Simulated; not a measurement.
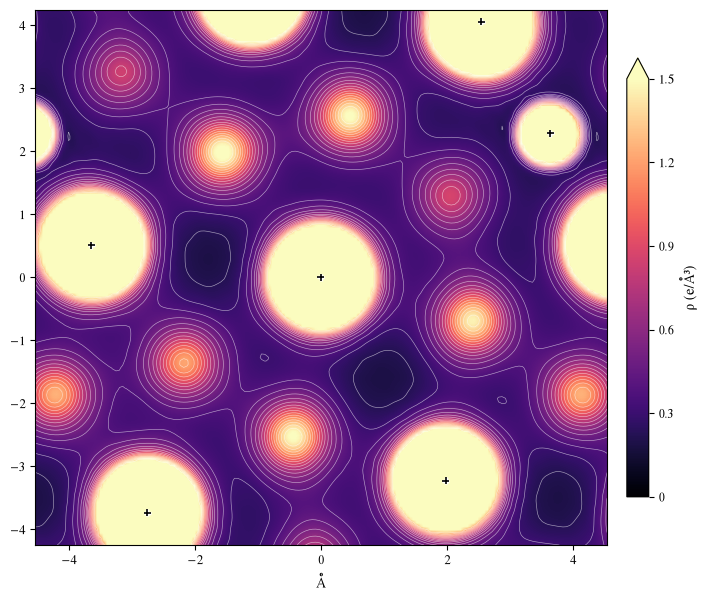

The valence electron density on a plane through atoms (crosses mark nuclei in the plane).

These are results of an electronic-structure code, DFT PBE, scalar-relativistic, plane waves, PAW, not measurements.

Candidates:
A. AlNi3, a = 3.57 Å, b = 3.57 Å, c = 3.57 Å, α = 90.00°, β = 90.00°, γ = 90.00°. Space group Pm-3m; a cell that goes back to a database of computed crystals (as listed there, or changed since), not necessarily the ambient phase; spin-polarised.
B. ZnS, a = 5.44 Å, b = 5.44 Å, c = 5.44 Å, α = 90.00°, β = 90.00°, γ = 90.00°. Space group F-43m.
C. LiRu32 (cell with a defect), a = 8.38 Å, b = 8.38 Å, c = 8.38 Å, α = 99.06°, β = 111.60°, γ = 118.32°. Computed without spin polarisation.

> Which system is this?

Candidate C: LiRu32 on the (010) plane of the calculation cell, which holds Ru and Li. Li–Ru (2.08 Å): ρ at the midpoint is about 0.62 e/Å³.

Timing: 3 timed runs behind this (inputs of 2 to 33 atoms) took 7 s to 12 min of wall time each, on 1 to 4 threads of Arm Neoverse V1 or Intel Xeon Platinum 8375C (Ice Lake). The hosts were shared, and the program was a development build.
